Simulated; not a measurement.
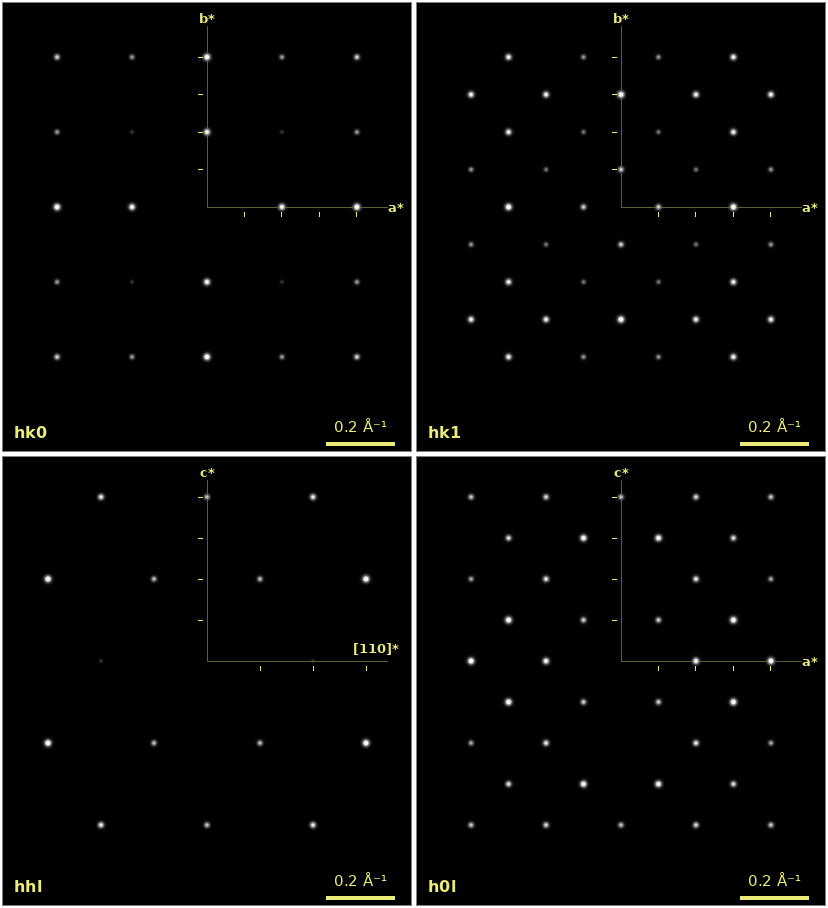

Simulated precession-type sections (X-rays; kinematic intensities, B = 0.5 Å²). The ticks mark integer indices of the conventional cell.

Read the reciprocal cell and give the direct cell.

Answer. a* = 0.111, b* = 0.111, c* = 0.121 Å⁻¹; the cell is tetragonal with a = 9.03 Å, c = 8.25 Å.

Which reflection conditions do the layers show?

Answer. Reflections are present only under these conditions. hkl: h + k + l = 2n; hk0: h = 2n, k = 2n; h0l: h + l = 2n; hhl: 2h + l = 4n; h00: h = 2n; 00l: l = 4n. The lattice is body-centred (I).

Which space groups fit?

Answer. The intensities have Laue symmetry 4/mmm (the hk0 layer shows 4mm, hk1 shows 4mm). With these conditions only I4_1/amd (No. 141) fits. The compound is ThBr4. Structure: the geometry relaxed with DFT, PAW plane waves, pbe.

Cost: the run behind this (10 atoms in its input) took 2.3 min of wall time on 2 threads of Arm Neoverse V1. The host was shared, so the time is rough. The program was a development build.
